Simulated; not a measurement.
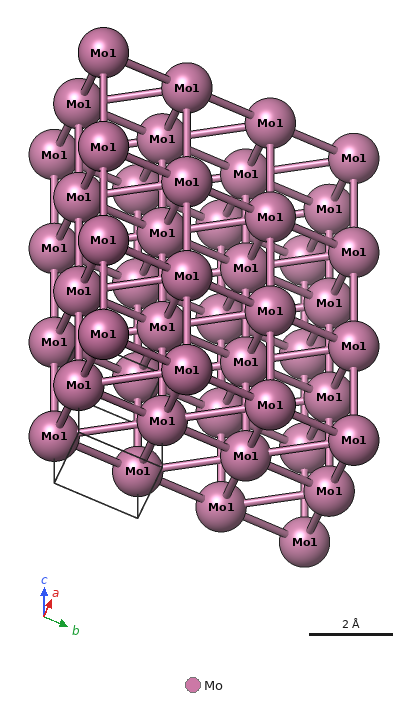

Figure 1. The structure (ball-and-stick view of the cell of the calculation, repeated 2 × 3 × 4, seen at an oblique angle; atoms are numbered from 1 in the order of the input). An atom can appear more than once, as a periodic image. Near neighbours in the periodic cell (some may lie outside the picture): Mo has 8 Mo at 2.56 to 2.74 Å.

# What a change does: single-point calculation on Mo

System: Mo (P6/mmm, 1 atom in the cell).
Method of the first run: DFT PBEsol, scalar-relativistic, plane waves, PAW, no spin polarisation.

The structure derives from a Materials Project entry. Text and figures count atoms from 1; the logs count them from 0 in places.

The input, the first run:
```yaml
crystal:
  lattice:
    - [2.7355103972, 0.0, 0.0]
    - [-1.3677551986, 2.3690214963, 0.0]
    - [0.0, 0.0, 2.5551807]
  atoms:
    - { symbol: Mo, position: [0.0, 0.0, 0.5] }
basis:
  ecutwfc: 420
kpoints:
  mp_grid: { grid: [18, 18, 18] }
hamiltonian:
  xc: pbesol
scf:
  occupations: { method: gaussian, width: 0.15 }
output:
  forces: true
  stress: true
  eigenvalues: true
```

Command:
```bash
dft run input.yaml --threads 1 --pin off --max-ram 2560MiB --backend cpu --events-out ev --progress --plain --runs-dir out
```

Hardware: 1 thread of Intel Xeon @ 2.70GHz, 189 GiB of memory available, shared host.

Output, shortened to warnings, some set-up lines, iterations and results (the first run):
```
Basis set: ecut = 420 eV, 327 PW (Γ), exchange–correlation on 40×40×36 points (8 copies of the dense FFT grid, shifted against one another)
Symmetry: 24 space group operations
k-points: 370 of 5832
Initial density: superposition of atomic densities (neutral atoms: chi_scale 0, normalization atom), corrected by the library's trained network
[...]
SCF iter   1: F=—  HF=-4896.562907 eV  |F-HF|=—  |Δ(HF+E_count)|=         —  Δρ=8.65e-3  dr2=9.27e-3  ethr=1.77e-3  ⟨swp⟩=5.0  Hψ=22724  notcnv=0
SCF iter   2: F=—  HF=-4896.559891 eV  |F-HF|=—  |Δ(HF+E_count)|=   3.02e-3  Δρ=4.23e-3  dr2=2.25e-3  ethr=6.62e-5  ⟨swp⟩=1.4  Hψ=7452  notcnv=0
SCF iter   3: F=—  HF=-4896.559073 eV  |F-HF|=—  |Δ(HF+E_count)|=   8.18e-4  Δρ=4.99e-4  dr2=2.60e-5  ethr=1.60e-5  ⟨swp⟩=2.9  Hψ=6461  notcnv=0
SCF iter   4: F=—  HF=-4896.559070 eV  |F-HF|=—  |Δ(HF+E_count)|=   2.67e-6  Δρ=1.34e-4  dr2=2.75e-6  ethr=1.86e-7  ⟨swp⟩=2.1  Hψ=6399  notcnv=0
SCF iter   5: F=-4896.559069 eV  HF=-4896.559069 eV  |F-HF|=7.71e-9  |Δ(HF+E_count)|=   4.11e-7  Δρ=2.64e-5  dr2=6.12e-8  ethr=1.96e-8  ⟨swp⟩=2.6  Hψ=6131  notcnv=0
SCF iter   6: F=-4896.559069 eV  HF=-4896.559069 eV  |F-HF|=1.06e-10  |Δ(HF+E_count)|=   9.84e-9  Δρ=2.30e-6  dr2=2.39e-10  ethr=4.37e-10  ⟨swp⟩=2.4  Hψ=15050  notcnv=0
SCF 1 converged in 6 iterations: F = -4896.559069 eV  dr2 = 2.39e-10
SCF converged after 6 iterations
Free energy (F): -4896.559069 eV
Harris-Foulkes:  -4896.559069 eV  (|F-HF|=1.06e-10)
Internal energy: -4896.549354 eV  (E = F + TS)
E sigma→0 (E₀):  -4896.554212 eV
Entropy (-TS):   -0.009715 eV (-9.715 meV/atom)
Fermi energy:    19.450131 eV
--- Per-component energies (eV) ---
  E_band       = -73.388403
  E_kinetic    = 441.688360
  E_local      = -861.680400  (includes V_loc(G=0)·N_el)
  E_nonlocal   = 146.304393
  E_hartree    = 287.057110
  E_xc         = -181.938710
  E_vxc        = -227.873817  (∫ρ·V_xc dr)
  E_paw        = -3144.378779  (= ΣΔE_a)
  E_vpaw       = -145.941502  (= ΣTr[D̂ρ^β])
  E_aug_tail   = 0.000038  (compensation charges beyond the density's cutoff)
  E_ewald      = -1583.810666
  E_core_change = 0.209299  (= ΣΔE_core)
  E_smearing   = -0.009715  (= −TS)
  E_closure    = 0.000000  (closes the sum)
  Σ components = -4896.559069   (vs F -4896.559069, Δ=0.00e0)
--- Forces (eV/Å), atoms counted from 1 ---
  atom   1  Mo    -0.00000000     0.00000000     0.00000000
  max |Σ_I F_I| component: 6.57e-32 eV/Å
--- Stress (GPa, compression-positive) ---
       -1.355955       0.000000      -0.000000
       -0.000000      -1.355955       0.000000
       -0.000000       0.000000      -8.516841
  P = ⅓ Tr σ = -3.7429 GPa (-37.429 kbar)
```

The second run used a changed input.

The two runs side by side:

```csv
quantity,the first run,the second run
outcome,converged,converged
free energy per atom (eV),−4896.5591,−4896.5544
"energy per atom, smearing taken to zero (eV)",−4896.5542,−4896.5487
gap on the mesh (eV),0.00,0.00
pressure (GPa),−3.74,−4.12
largest force (eV/Å),0.000,0.000
SCF iterations,6,6
irreducible k-points,370,671
plane waves at Γ,327,327
wall time (shared host),3.6 s,6 s
```

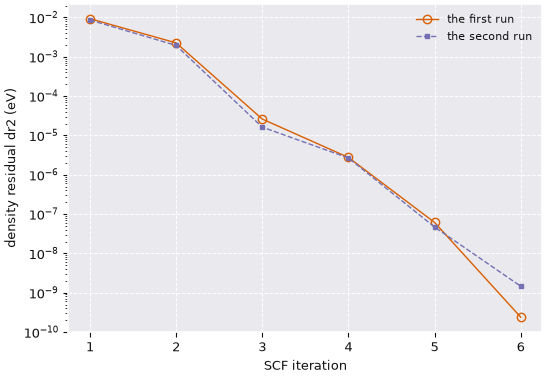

Figure 2. Convergence of the two runs: density residual dr2 against the SCF iteration. The first run takes 6 iterations in all, and the second run takes 6.

Which change of the input explains these differences?

The change (lines with − go, lines with + come):
```diff
-  mp_grid: { grid: [18, 18, 18] }
+  mp_grid: { grid: [24, 24, 20] }
```

The free energy of the second run is 4.7 meV per atom higher, which measures how much it depends on this numerical setting. The pressure goes from −3.74 to −4.12 GPa. The number of SCF iterations is the same. The irreducible k-points go from 370 to 671. On the same kind of shared host the second run took about 1.7 times as long.

Output, shortened to warnings, some set-up lines, iterations and results (the second run):
```
Basis set: ecut = 420 eV, 327 PW (Γ), exchange–correlation on 40×40×36 points (8 copies of the dense FFT grid, shifted against one another)
Symmetry: 24 space group operations
k-points: 671 of 11520
Initial density: superposition of atomic densities (neutral atoms: chi_scale 0, normalization atom), corrected by the library's trained network
[...]
SCF iter   1: F=—  HF=-4896.557820 eV  |F-HF|=—  |Δ(HF+E_count)|=         —  Δρ=8.16e-3  dr2=8.58e-3  ethr=1.77e-3  ⟨swp⟩=5.0  Hψ=41197  notcnv=0
SCF iter   2: F=—  HF=-4896.555054 eV  |F-HF|=—  |Δ(HF+E_count)|=   2.77e-3  Δρ=3.83e-3  dr2=1.94e-3  ethr=6.13e-5  ⟨swp⟩=1.4  Hψ=13611  notcnv=0
SCF iter   3: F=—  HF=-4896.554370 eV  |F-HF|=—  |Δ(HF+E_count)|=   6.84e-4  Δρ=4.06e-4  dr2=1.62e-5  ethr=1.39e-5  ⟨swp⟩=2.8  Hψ=11342  notcnv=0
SCF iter   4: F=—  HF=-4896.554373 eV  |F-HF|=—  |Δ(HF+E_count)|=   2.77e-6  Δρ=1.34e-4  dr2=2.67e-6  ethr=1.16e-7  ⟨swp⟩=2.1  Hψ=11995  notcnv=0
SCF iter   5: F=-4896.554373 eV  HF=-4896.554372 eV  |F-HF|=2.11e-8  |Δ(HF+E_count)|=   4.08e-7  Δρ=2.81e-5  dr2=4.68e-8  ethr=1.91e-8  ⟨swp⟩=2.1  Hψ=10564  notcnv=0
SCF iter   6: F=-4896.554373 eV  HF=-4896.554373 eV  |F-HF|=1.34e-9  |Δ(HF+E_count)|=   3.04e-8  Δρ=4.09e-6  dr2=1.46e-9  ethr=3.34e-10  ⟨swp⟩=2.3  Hψ=26270  notcnv=0
SCF 1 converged in 6 iterations: F = -4896.554373 eV  dr2 = 1.46e-9
SCF converged after 6 iterations
Free energy (F): -4896.554373 eV
Harris-Foulkes:  -4896.554373 eV  (|F-HF|=1.34e-9)
Internal energy: -4896.543027 eV  (E = F + TS)
E sigma→0 (E₀):  -4896.548700 eV
Entropy (-TS):   -0.011346 eV (-11.346 meV/atom)
Fermi energy:    19.486073 eV
--- Per-component energies (eV) ---
  E_band       = -73.364020
  E_kinetic    = 441.713386
  E_local      = -861.734432  (includes V_loc(G=0)·N_el)
  E_nonlocal   = 146.321530
  E_hartree    = 287.073277
  E_xc         = -181.930300
  E_vxc        = -227.863228  (∫ρ·V_xc dr)
  E_paw        = -3144.385159  (= ΣΔE_a)
  E_vpaw       = -145.948972  (= ΣTr[D̂ρ^β])
  E_aug_tail   = 0.000038  (compensation charges beyond the density's cutoff)
  E_ewald      = -1583.810666
  E_core_change = 0.209299  (= ΣΔE_core)
  E_smearing   = -0.011346  (= −TS)
  E_closure    = 0.000000  (closes the sum)
  Σ components = -4896.554373   (vs F -4896.554373, Δ=0.00e0)
--- Forces (eV/Å), atoms counted from 1 ---
  atom   1  Mo    -0.00000000     0.00000000     0.00000000
  max |Σ_I F_I| component: 1.97e-31 eV/Å
--- Stress (GPa, compression-positive) ---
       -1.036410      -0.000000      -0.000000
        0.000000      -1.036410      -0.000000
       -0.000000      -0.000000     -10.288160
  P = ⅓ Tr σ = -4.1203 GPa (-41.203 kbar)
```
